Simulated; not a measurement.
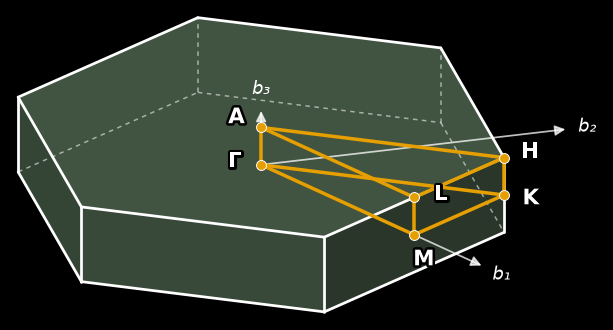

For Ti2InC, the end point of a relaxation with DFT PBE, scalar-relativistic, plane waves, PAW: the first Brillouin zone and its special points. The drawing is computed from the coordinates (standard cell, symmetry found to 0.002 Å).

Space group P6_3/mmc (No. 194); a = 3.144 Å, b = 3.144 Å, c = 14.209 Å, α = 90.00°, β = 90.00°, γ = 120.00°.

Labels and path follow the convention of Hinuma et al. (2017), as computed by seekpath; the arrows show the directions of the reciprocal primitive vectors b₁, b₂, b₃, in which coordinates are given; lengths include the factor 2π.

Q: List the special points with their coordinates and distances from Γ.

A:
```tsv
point	k₁	k₂	k₃	length of k (1/Å)
Γ	0	0	0	0.000
A	0	0	1/2	0.221
K	1/3	1/3	0	1.332
H	1/3	1/3	1/2	1.351
M	1/2	0	0	1.154
L	1/2	0	1/2	1.175
```

Q: What is the zone's volume?

A: (2π)³ over the primitive cell's volume of 121.63 Å³: 2.04 Å⁻³.

Cost: the PBE cell relaxation behind this (8 atoms in its input) needed 99 s (wall time) on one thread of Intel Xeon Platinum 8559C (Emerald Rapids). The host was shared, so the time is rough. The program was a development build.
